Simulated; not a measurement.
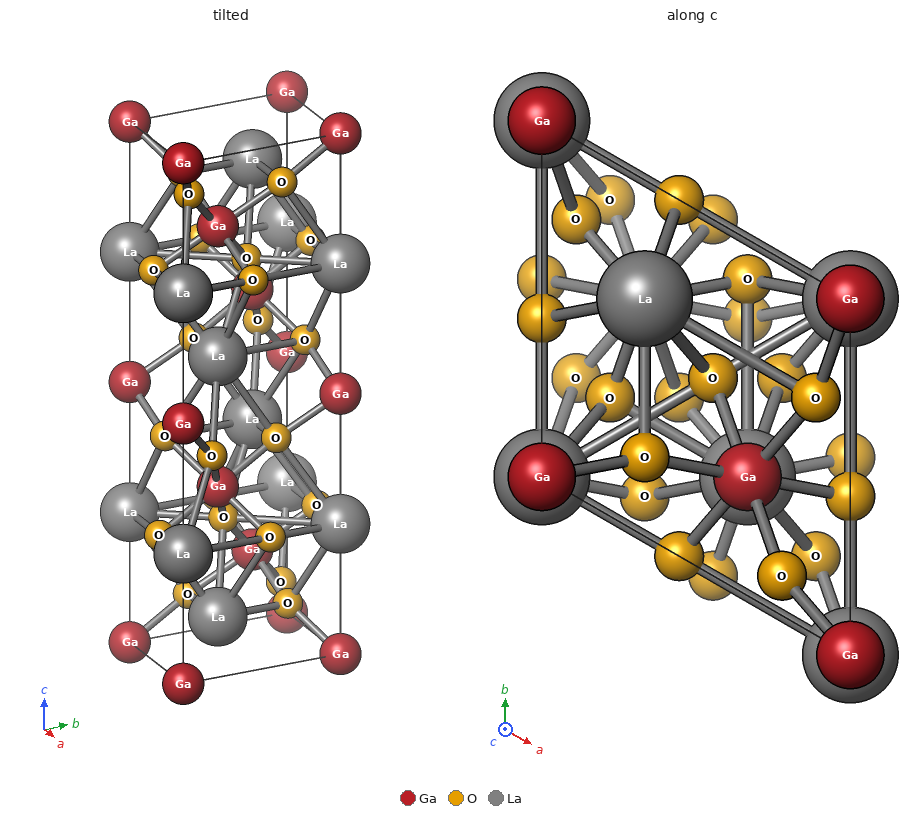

We look at a ball-and-stick model of the crystal slightly off an axis and along the c axis. Thin lines show the conventional unit cell, with boundary atoms drawn in all their periodic places. Cell: a = 5.56 Å, b = 5.56 Å, c = 13.48 Å, α = 90.00°, β = 90.00°, γ = 120.00°.

About the cell: it is a structure as deposited in the Crystallography Open Database, scaled to 101.1 % of the listed volume, and it is unrelaxed. It went into a calculation with the program.

> Notes on the structure:

It has the composition LaGaO3. The atoms follow space group R-3c (No. 167); the Bravais lattice is rhombohedral (trigonal R). With Z = 6, the cell contains 6 La, 6 Ga, 18 O. With all contacts inside bonding distance counted, the coordination numbers are La 12, Ga 6 and O 6.

All computed values are from DFT, PAW plane waves, PBE. Settings: plane waves up to 420 eV, k-points about 0.23 Å⁻¹ apart, Fermi-Dirac smearing of 0.092 eV, no spin polarisation.

> Is the electronic structure metallic or gapped?

An insulator at this level, with a gap of 3.51 eV on the k-mesh.

> What net charge does each kind of atom have (Bader)?

La +2.09 e; Ga +1.91 e; O -1.33 e.

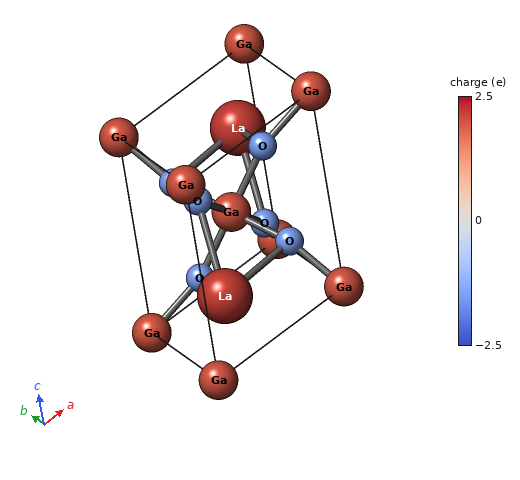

The atoms coloured by those charges. The run's cell of 10 atoms is drawn, so axes and origin can differ from the first picture.

> Is this an equilibrium geometry for the method given?

No. The largest force is 0.27 eV/Å, on O. The pressure is 0.6 GPa, so the cell would expand.

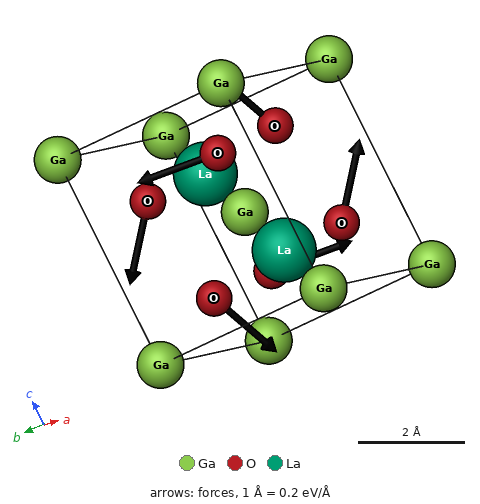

The forces as arrows. The run's cell of 10 atoms is drawn, so axes and origin can differ from the first picture.

Run time: the run behind this (10 atoms in its input) took 1.7 min of wall time on one thread (processor not recorded). The program was a development build.
